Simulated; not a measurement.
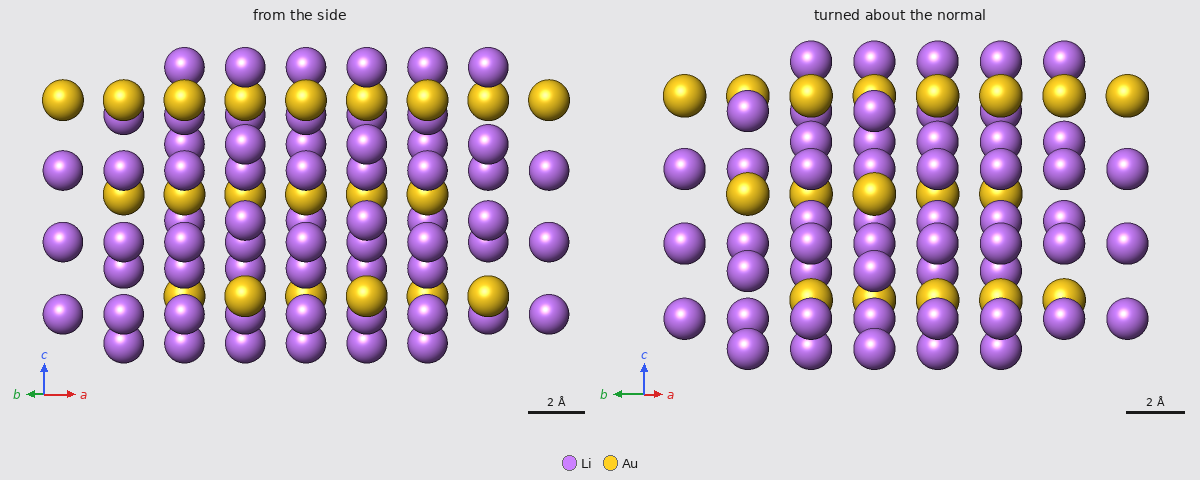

A spheres-only picture of a periodic slab, seen from the side and turned about the normal. The surface normal points up in side views; the vacuum is left out. 3×2 cells are drawn in the plane, with atoms at the edges repeated.

The cell holds 9 Li, 3 Au. The slab was cut from bulk Li3Au (Fm-3m).

Q: With which atoms do the two faces end?

A: The top face ends in Li, the bottom face in Li.

Q: Read the thickness off the scale bar.

A: About 10 Å from the lowest to the highest atom.

Q: Index the surface.

A: (1 1 1).

The calculation used an electronic-structure code, DFT PBEsol, scalar-relativistic, plane waves, PAW, with wavefunction cutoff 420 eV, k-point mesh 9×9×1, Gaussian smearing of 0.1 eV, no spin polarisation.

Q: What is the work function on either side?

A: 2.99 eV at the top and 3.08 eV at the bottom.

The structure comes from a structure as deposited in the Crystallography Open Database, from which, or from its relaxed cell, a slab was cut. The atoms were relaxed in a fixed cell with the program, DFT PBEsol, scalar-relativistic, plane waves, PAW.

Run time: the PBEsol relaxation behind this (12 atoms in its input) needed 60 s on 2 threads of Arm Neoverse V2, with a peak memory of 0.74 GiB. Launch command: `dft run input.yaml --threads 2 --pin off --max-ram 5632MiB --backend cpu --events-out ev --progress --plain --runs-dir out`. The host was shared, and the program was a development build.
